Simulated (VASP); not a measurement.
Geometry relaxation, with input and output: SnBi2Te4 (part 2 of 2)

SnBi2Te4 (R-3m, 7 atoms in the cell); Kohn-Sham DFT of a periodic cell, PBEsol, VASP PAW PBE potentials, recommended (VASP 6.6.1); cutoff 600 eV, 9×9×7 k-mesh, Gaussian smearing of 0.03 eV. The structure derives from a Materials Project entry. The run did not end well.

Geometry of the input (Å; fractional positions):
```
2.2195  1.2814  14.4553
-2.2195  1.2814  14.4553
0.0000  -2.5629  14.4553
Sn 0.0000  0.0000  0.0000
Bi 0.5763  0.5763  0.5763
Bi 0.4237  0.4237  0.4237
Te 0.8706  0.8706  0.8706
Te 0.7095  0.7095  0.7095
Te 0.2905  0.2905  0.2905
Te 0.1294  0.1294  0.1294
```

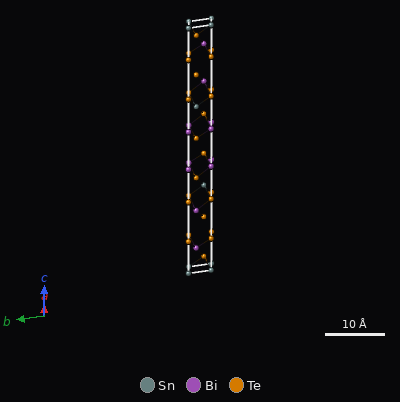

The starting structure (ball-and-stick view of the cell 3 times as large as that of the calculation, set on its symmetry axes, seen at an oblique angle).

## Parts of OUTCAR, continued
```
 non-spin polarized calculation
 Gauss-broadening in eV      SIGMA  =   0.03
  energy-cutoff  :      600.00
  volume of cell :      246.68
 maximum number of plane-waves:      8273
 NGX is ok and might be reduce to   120
   NGX = 59   NGY = 59   NGZ = 59

--------------------------------------- Ionic step        1  -------------------------------------------

 number of electron      68.0000004 magnetization

 Free energy of the ion-electron system (eV)
  ---------------------------------------------------
  ext. energy  EPLUGINS =         0.00000000
  ---------------------------------------------------
  free energy    TOTEN  =       -28.54994601 eV

  energy without entropy =      -28.54994601  energy(sigma->0) =      -28.54994601

 E-fermi :   5.4352     XC(G=0):  -9.2135     alpha+bet :-10.4449

 val. band max:        5.2644654015   @ k =   0.2222   0.2222   0.4286
 cond. band min:       5.8288929400   @ k =   0.4444   0.4444   0.4286
 fundamental gap:      0.5644275385
 Fermi energy:         5.4351917198

 k-point     1 :       0.0000    0.0000    0.0000
  band No.  band energies     occupation
      1     -17.6748      2.00000
      2     -17.6748      2.00000
      3     -17.6748      2.00000
      4     -17.6748      2.00000
      5     -17.6671      2.00000
      6     -17.6670      2.00000
      7     -17.6635      2.00000
      8     -17.6635      2.00000
      9     -17.6635      2.00000
     10     -17.6635      2.00000
     11     -15.9027      2.00000
     12     -15.9027      2.00000
     13     -15.8932      2.00000
     14     -15.8910      2.00000
     15     -15.8910      2.00000
     16      -7.5733      2.00000
     17      -7.4448      2.00000
     18      -6.1431      2.00000
     19      -5.4999      2.00000
     20      -3.7363      2.00000
     21      -3.0739      2.00000
     22      -0.5541      2.00000
     23       3.3201      2.00000
     24       3.4967      2.00000
     25       3.7239      2.00000
     26       3.7239      2.00000
     27       3.7512      2.00000
     28       3.7512      2.00000
     29       4.2589      2.00000
     30       4.2589      2.00000
     31       4.3706      2.00000
     32       4.3706      2.00000
     33       4.6799      2.00000
     34       5.0105      2.00000
     35       5.9315      0.00000
     36       6.4517      0.00000
     37       6.4517      0.00000
     38       6.6911      0.00000
     39       6.6911      0.00000
     40       6.7066      0.00000

 k-point     2 :       0.1111    0.0000    0.0000
  band No.  band energies     occupation
      1     -17.6757      2.00000
      2     -17.6757      2.00000
      3     -17.6738      2.00000
      4     -17.6738      2.00000
      5     -17.6663      2.00000
      6     -17.6663      2.00000
      7     -17.6640      2.00000
      8     -17.6640      2.00000
      9     -17.6633      2.00000
     10     -17.6633      2.00000
     11     -15.9035      2.00000
     12     -15.9020      2.00000
     13     -15.8926      2.00000
     14     -15.8913      2.00000
     15     -15.8908      2.00000
     16      -7.4721      2.00000
     17      -7.3465      2.00000
     18      -6.0636      2.00000
     19      -5.4465      2.00000
     20      -3.7663      2.00000
     21      -3.1907      2.00000
     22      -0.6760      2.00000
     23       2.7569      2.00000
     24       2.9640      2.00000
     25       3.1354      2.00000
     26       3.3942      2.00000
     27       3.5429      2.00000
     28       3.6595      2.00000
     29       3.9100      2.00000
     30       4.1149      2.00000
     31       4.4021      2.00000
     32       4.5215      2.00000
     33       4.7906      2.00000
     34       5.1802      2.00000
     35       6.0354      0.00000
     36       6.4751      0.00000
     37       6.7316      0.00000
     38       6.7620      0.00000
     39       7.0552      0.00000
     40       7.2485      0.00000

 k-point     3 :       0.2222   -0.0000    0.0000
  band No.  band energies     occupation
      1     -17.6782      2.00000
      2     -17.6782      2.00000
      3     -17.6716      2.00000
      4     -17.6716      2.00000
      5     -17.6660      2.00000
      6     -17.6660      2.00000
      7     -17.6634      2.00000
      8     -17.6633      2.00000
      9     -17.6624      2.00000
     10     -17.6623      2.00000
     11     -15.9058      2.00000
     12     -15.9007      2.00000
     13     -15.8927      2.00000
     14     -15.8904      2.00000
     15     -15.8897      2.00000
     16      -7.1760      2.00000
     17      -7.0593      2.00000
     18      -5.8457      2.00000
     19      -5.3110      2.00000
     20      -3.9156      2.00000
     21      -3.5392      2.00000
     22      -0.9810      2.00000
     23       1.7107      2.00000
     24       2.1585      2.00000
     25       2.7199      2.00000
     26       2.9280      2.00000
     27       2.9958      2.00000
     28       3.0567      2.00000
     29       3.6184      2.00000
     30       3.9093      2.00000
     31       3.9356      2.00000
     32       4.4399      2.00000
     33       4.5854      2.00000
     34       5.0999      2.00000
     35       6.4449      0.00000
     36       6.7424      0.00000
     37       6.7849      0.00000
     38       7.2884      0.00000
     39       7.4286      0.00000
     40       8.1574      0.00000

 k-point     4 :       0.3333   -0.0000    0.0000
  band No.  band energies     occupation
      1     -17.6813      2.00000
      2     -17.6813      2.00000
      3     -17.6702      2.00000
      4     -17.6702      2.00000
      5     -17.6673      2.00000
      6     -17.6673      2.00000
      7     -17.6607      2.00000
      8     -17.6606      2.00000
      9     -17.6601      2.00000
     10     -17.6601      2.00000
     11     -15.9085      2.00000
     12     -15.8997      2.00000
     13     -15.8937      2.00000
     14     -15.8884      2.00000
     15     -15.8880      2.00000
     16      -6.7144      2.00000
     17      -6.6151      2.00000
     18      -5.5685      2.00000
     19      -5.1905      2.00000
     20      -4.2469      2.00000
     21      -4.0684      2.00000
     22      -1.3083      2.00000
     23       1.0364      2.00000
     24       1.3168      2.00000
     25       2.3109      2.00000
     26       2.5408      2.00000
     27       2.6733      2.00000
     28       2.8462      2.00000
     29       3.1315      2.00000
     30       3.6827      2.00000
     31       3.6946      2.00000
     32       4.0549      2.00000
     33       4.2938      2.00000
     34       4.7106      2.00000
     35       6.5649      0.00000
     36       7.0040      0.00000
     37       7.2114      0.00000
     38       7.3950      0.00000
     39       7.5601      0.00000
     40       8.0892      0.00000

 k-point     5 :       0.4444   -0.0000    0.0000
  band No.  band energies     occupation
      1     -17.6834      2.00000
      2     -17.6834      2.00000
      3     -17.6698      2.00000
      4     -17.6698      2.00000
      5     -17.6681      2.00000
      6     -17.6681      2.00000
      7     -17.6588      2.00000
      8     -17.6588      2.00000
      9     -17.6581      2.00000
     10     -17.6581      2.00000
     11     -15.9103      2.00000
     12     -15.8993      2.00000
     13     -15.8943      2.00000
     14     -15.8870      2.00000
     15     -15.8865      2.00000
     16      -6.1920      2.00000
     17      -6.1341      2.00000
     18      -5.4301      2.00000
     19      -5.3102      2.00000
     20      -4.5644      2.00000
     21      -4.5001      2.00000
     22      -1.5444      2.00000
     23       0.5377      2.00000
     24       1.2779      2.00000
     25       2.1580      2.00000
     26       2.3299      2.00000
     27       2.3623      2.00000
     28       2.4689      2.00000
     29       2.5513      2.00000
     30       3.5420      2.00000
     31       3.9314      2.00000
     32       3.9744      2.00000
     33       4.1985      2.00000
     34       4.5227      2.00000
     35       6.5154      0.00000
     36       6.6337      0.00000
     37       7.0473      0.00000
     38       7.3252      0.00000
     39       7.6040      0.00000
     40       8.4842      0.00000

 [... the levels of 18 k-points are left out ...]

 k-point    24 :       0.4444    0.4444    0.0000
  band No.  band energies     occupation
      1     -17.6834      2.00000
      2     -17.6834      2.00000
      3     -17.6698      2.00000
      4     -17.6698      2.00000
      5     -17.6681      2.00000
      6     -17.6681      2.00000
      7     -17.6588      2.00000
      8     -17.6588      2.00000
      9     -17.6581      2.00000
     10     -17.6581      2.00000
     11     -15.9103      2.00000
     12     -15.8993      2.00000
     13     -15.8943      2.00000
     14     -15.8870      2.00000
     15     -15.8865      2.00000
     16      -6.1665      2.00000
     17      -6.1623      2.00000
     18      -5.4299      2.00000
     19      -5.3012      2.00000
     20      -4.6059      2.00000
     21      -4.4650      2.00000
     22      -1.5440      2.00000
     23       0.6011      2.00000
     24       1.1148      2.00000
     25       2.0216      2.00000
     26       2.2675      2.00000
     27       2.5823      2.00000
     28       2.6837      2.00000
     29       2.8873      2.00000
     30       3.2463      2.00000
     31       3.3892      2.00000
     32       3.9764      2.00000
     33       4.3509      2.00000
     34       4.8121      2.00000
     35       6.0909      0.00000
     36       6.7331      0.00000
     37       7.2245      0.00000
     38       7.4714      0.00000
     39       8.0130      0.00000
     40       8.1952      0.00000

 [... further k-points ...]

------------------------ aborting loop because EDIFF is reached ----------------------------------------

  FORCE on cell =-STRESS in cart. coord.  units (eV):
  Direction    XX          YY          ZZ          XY          YZ          ZX
  --------------------------------------------------------------------------------------
  -------------------------------------------------------------------------------------
  Total       -2.2518864     -2.2518864     -2.3296847      0.0000000      0.0000000      0.0000000
  in kB      -14.6256813    -14.6256813    -15.1309706      0.0000000      0.0000000      0.0000000
  external PRESSURE =     -14.7941111 kB  Pullay stress =       0.0000000 kB

 VOLUME and BASIS-vectors are now :
 -----------------------------------------------------------------------------
  energy-cutoff  :      600.00
  volume of cell :      246.68
      direct lattice vectors                 reciprocal lattice vectors
     2.219533670  1.281448360 14.455291350     0.225272546  0.130061165  0.023059607
    -2.219533670  1.281448360 14.455291350    -0.225272546  0.130061165  0.023059607
     0.000000000 -2.562896720 14.455291350     0.000000000 -0.260122330  0.023059607

 POSITION                                       TOTAL-FORCE (eV/Angst)
 -----------------------------------------------------------------------------------
      0.00000      0.00000      0.00000         0.000000     -0.000000      0.000000
      0.00000      0.00000     24.99330         0.000000     -0.000000      0.036353
      0.00000      0.00000     18.37257         0.000000     -0.000000     -0.036353
      0.00000      0.00000     37.75500         0.000000      0.000000      0.024515
      0.00000      0.00000     30.76995         0.000000      0.000000      0.033546
      0.00000      0.00000     12.59592         0.000000     -0.000000     -0.033546
      0.00000      0.00000      5.61087         0.000000     -0.000000     -0.024515
 -----------------------------------------------------------------------------------
    total drift:                               -0.000000     -0.000000      0.000000

  FREE ENERGIE OF THE ION-ELECTRON SYSTEM (eV)
  ---------------------------------------------------
  free  energy   TOTEN  =       -28.5499460100 eV

  energy  without entropy=      -28.5499460100  energy(sigma->0) =      -28.54994601

--------------------------------------- Ionic step        2  -------------------------------------------

 number of electron      68.0000006 magnetization

 Free energy of the ion-electron system (eV)
  ---------------------------------------------------
  ext. energy  EPLUGINS =         0.00000000
  ---------------------------------------------------
  free energy    TOTEN  =       -28.58540828 eV

  energy without entropy =      -28.58540828  energy(sigma->0) =      -28.58540828
```

## What the run reported

| quantity | value |
| --- | --- |
| outcome | stopped at the time limit |
| space group (tolerance 0.01 Å) | R-3m (166) |
| wall time | 3.4 h |

## Diagnosis

The run was cut off by its time limit, so the output is incomplete.

Hardware: 2 MPI ranks of AMD EPYC 9R45 (Zen 5). The host was shared with other jobs.
